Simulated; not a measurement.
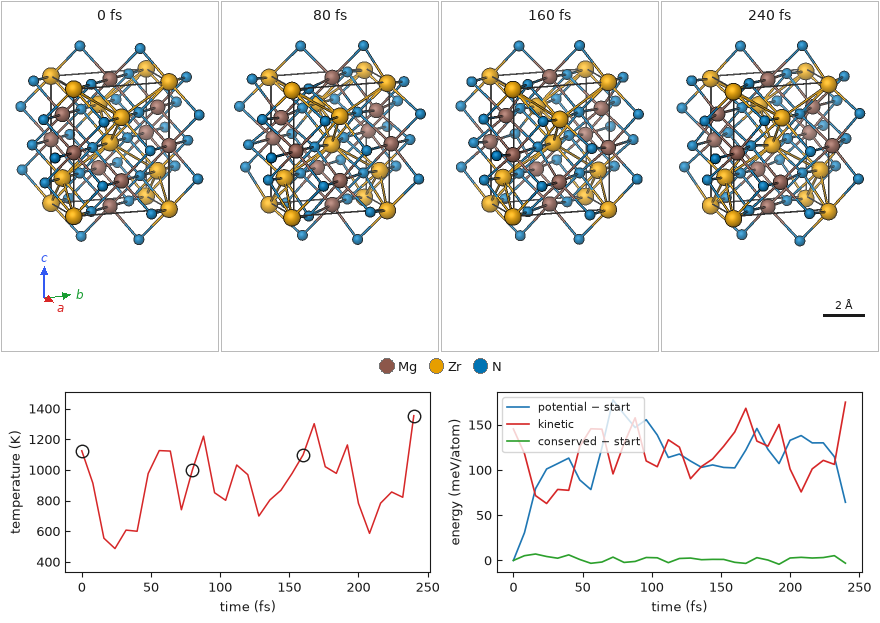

First-principles dynamics of a 16-atom cell of MgZrN2 (set up in I4_1/amd), 240 fs long. Frames and the history of the run. Style: ball-and-stick. Shown: the simulation cell, slightly off an axis. Bonds to atoms that aren't drawn are left out.

Theory: DFT PBE, scalar-relativistic, plane waves, PAW. Set-up: plane-wave cutoff 420 eV; k-point mesh 2 × 2 × 2; Fermi-Dirac smearing 0.103 eV; volume 1.04 times that of the reference cell; Langevin thermostat and barostat (NPT); set temperature 1200 K; time step 8 fs; friction 0.02 per fs; target pressure 2 GPa.

> Describe the run.

The mean temperature in the second half is 941 K (standard deviation 204 K). The potential energy in the second half lies on average 116 meV per atom above the first frame. The mean pressure there is 1.2 GPa. The volume ends −0.3 % from the start. Root-mean-square distances from the starting positions over the second half, with the common drift of all atoms taken out: Mg 0.21 Å, Zr 0.16 Å, N 0.16 Å. That is small against the typical shortest distance between atoms in the first frame, about 2.2 Å: the atoms vibrate about their sites and the arrangement holds. The conserved quantity moves between −4.2 and 7.1 meV per atom from its start, in jumps that begin near 0 fs. That is too much for reliable dynamics. The time step of 8 fs is long for the fastest vibrations here (lightest element nitrogen).

Cost: 33 s on 4 threads of Intel(R) Xeon(R) 6975P-C (Granite Rapids) (shared host), peak memory 0.65 GiB.
